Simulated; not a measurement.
Given this structure:

```
P Al
1.0
     5.50680    0.00000    0.00000
     0.00000    0.00000   -5.50680
     0.00000    5.50680    0.00000
P Al
4 4
Direct
  0.74476 0.75524 0.24476
  0.24476 0.75524 0.74476
  0.24476 0.25524 0.24476
  0.74476 0.25524 0.74476
  0.50000 0.50000 0.00000
  0.00000 0.50000 0.50000
  0.00000 0.00000 0.00000
  0.50000 0.00000 0.50000
```

Question: Describe what this structure looks like.

Answer: The formula is AlP. Strictly the space group is R3m (No. 160, within 0.01 Å). It is a distorted form of a face-centred cubic structure, space group F-43m (No. 216) within 0.25 Å: zinc blende (sphalerite type). The cell comprises 4 formula units: 4 Al, 4 P. The P atoms are each bonded to four Al in a tetrahedral arrangement at 2.37 to 2.43 Å. The neighbours of Al are four P in a tetrahedral arrangement at 2.37 to 2.43 Å. The bonds build a three-dimensional framework.

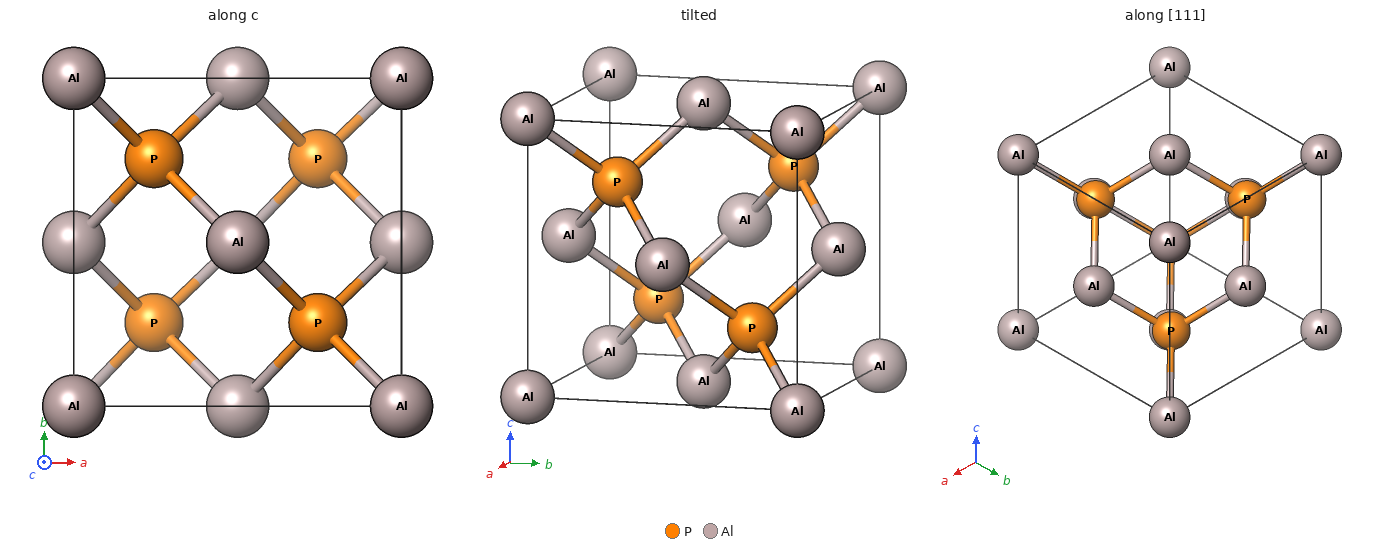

Ball-and-stick representation of a periodic structure, projected along the c axis, slightly off an axis and along [111]. The wireframe shows the drawn cell (a repeat of the simulation cell). Colours: aluminium light grey, phosphorus orange.

The structure was taken from a structure as deposited in the Crystallography Open Database. The cell was then strained or its atoms displaced on purpose. An electronic-structure calculation with the program was run on it.

Run time: the PBE single point behind this (2 atoms in its input) took 2.1 s (wall time) on one thread of Arm Neoverse V2, with a peak memory of 0.3 GiB. The command was `dft run input.yaml --threads 1 --pin off --max-ram 2560MiB --backend cpu --events-out ev --progress --plain --runs-dir out`. The host was shared with other jobs. The program was a development build.
